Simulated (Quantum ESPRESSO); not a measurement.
## Energy of CdSe along an even scaling of the cell

System: CdSe (F-43m, 2 atoms in the cell).
Method: Kohn-Sham DFT of a periodic cell, r2SCAN, SG15 PBE 1.2, no spin polarisation (Quantum ESPRESSO 7.5).

The 7 runs differ only in the geometry, by an even scaling of the cell at fixed fractional positions. The structure derives from a Materials Project entry.

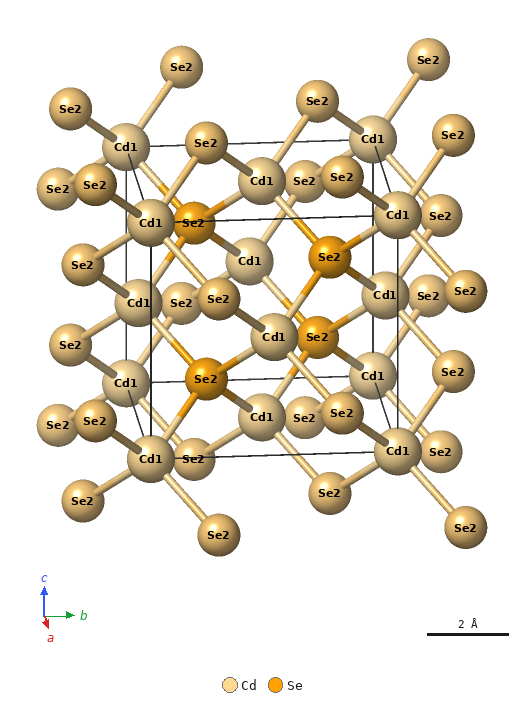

Figure 1. The structure of run 4 (ball-and-stick view of the cell 4 times as large as that of the calculation, set on its symmetry axes, seen at an oblique angle; neighbours outside the cell are drawn fainter; atoms are numbered from 1 in the order of the input).

## Input of run 4
```
&CONTROL
  calculation = 'scf'
  prefix = 'pwscf'
  outdir = './tmp'
  pseudo_dir = './pseudo'
  tprnfor = .true.
  tstress = .true.
  disk_io = 'nowf'
/
&SYSTEM
  ibrav = 0
  nat = 2
  ntyp = 2
  ecutwfc = 70
  nbnd = 20
  input_dft = 'r2scan'
  occupations = 'smearing'
  smearing = 'fd'
  degauss = 0.00367493
  nosym = .true.
  nr1 = 48
  nr2 = 48
  nr3 = 48
/
&ELECTRONS
  conv_thr = 1d-08
  electron_maxstep = 120
  mixing_beta = 0.5
/
ATOMIC_SPECIES
Cd   112.4140 Cd_ONCV_PBE-1.2.upf
Se    78.9710 Se_ONCV_PBE-1.2.upf
CELL_PARAMETERS angstrom
   0.0000000000    3.0702711986    3.0702711986
   3.0702711986    0.0000000000    3.0702711986
   3.0702711986    3.0702711986    0.0000000000
ATOMIC_POSITIONS crystal
Cd     0.0000000000    0.0000000000    0.0000000000
Se     0.2500000000    0.2500000000    0.2500000000
K_POINTS automatic
6 6 6 0 0 0
```

Command:
```bash
OMP_NUM_THREADS=1 mpirun -n 2 pw.x -nk 2 -in pw.in > pw.out
```

Run 5 differs from it as follows:
```diff
-   0.0000000000    3.0702711986    3.0702711986
-   3.0702711986    0.0000000000    3.0702711986
-   3.0702711986    3.0702711986    0.0000000000
+   0.0000000000    3.0906047130    3.0906047130
+   3.0906047130    0.0000000000    3.0906047130
+   3.0906047130    3.0906047130    0.0000000000
```

## Results, with one run withheld

```tsv
run	volume per atom (Å³)	free energy per atom, from the lowest run given (meV)	pressure (GPa)	gap on the mesh (eV)
1	27.206	18.24	3.61	0.97
2	27.784	7.68	2.25	0.93
3	28.363	1.77	1.03	0.88
4	28.942	0.00	−0.05	0.84
5	29.521	?	?	?
6	30.100	7.17	−1.88	0.75
7	30.679	15.36	−2.65	0.71
```

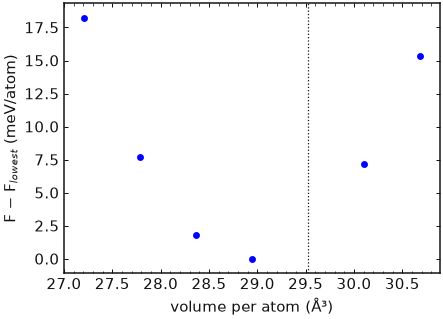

Figure 2. Free energy per atom of the runs given; the dotted line marks run 5.

Fit the runs given and predict run 5.

A cubic polynomial in V^(−2/3) (the Birch–Murnaghan form), fitted to the 6 runs given, misses them by at most 0.01 meV per atom. With x = V^(−2/3) − 0.10643 Å⁻², it reads F = 0.07226 + 533.13 x + 9.2834e+05 x² + 3.0808e+06 x³ (meV per atom). At run 5 it gives 1.93 meV per atom, and the run itself gives 1.93. The slope of the fit gives a pressure −dF/dV of −1.01 GPa there, and the run prints −1.02 GPa. The fit has its minimum at 28.918 Å³ per atom, where V d²F/dV² gives 51.4 GPa: the bulk modulus at this level, since symmetry fixes the shape and the positions. The gap on the mesh goes, without turning, from 0.97 eV in run 1 to 0.71 eV in run 7; run 5 has 0.79 eV. These are gaps of this functional on this mesh, which can miss the band edges; they aren't the measured gap.

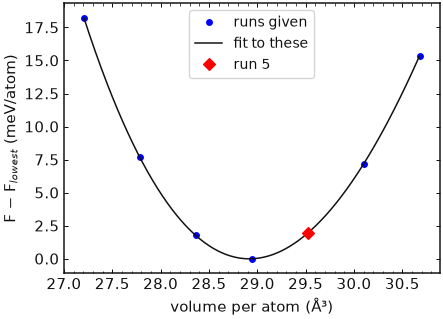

Figure 3. The fit and the withheld run.

## Some lines of the output (run 5)
```
[...]
     number of k points=   112  Fermi-Dirac smearing, width (Ry)=  0.0037
     total energy              =    -329.78627286 Ry
     total energy              =    -329.86526041 Ry
     total energy              =    -329.87382511 Ry
     total energy              =    -329.87467103 Ry
     total energy              =    -329.87473531 Ry
     total energy              =    -329.87473757 Ry
     total energy              =    -329.87473779 Ry
     total energy              =    -329.87473786 Ry
     the Fermi energy is     6.6981 ev
!    total energy              =    -329.87473786 Ry
     The total energy is F=E-TS. E is the sum of the following terms:
     Computing stress (Cartesian axis) and pressure
          total   stress  (Ry/bohr**3)                   (kbar)     P=      -10.17
```

Notes: Further notes kept with the run: potentials made for another functional. Notes on the run: SCF correction compared to forces is large. Points of doubt noted for this run: potentials made for another functional.

Cost: 7 timed runs behind this (r2SCAN single point; inputs of 2 atoms) took 4.3 to 5.1 min of wall time each (median 4.8 min), on 2 MPI ranks of Arm Neoverse V1. The hosts were shared with other jobs.
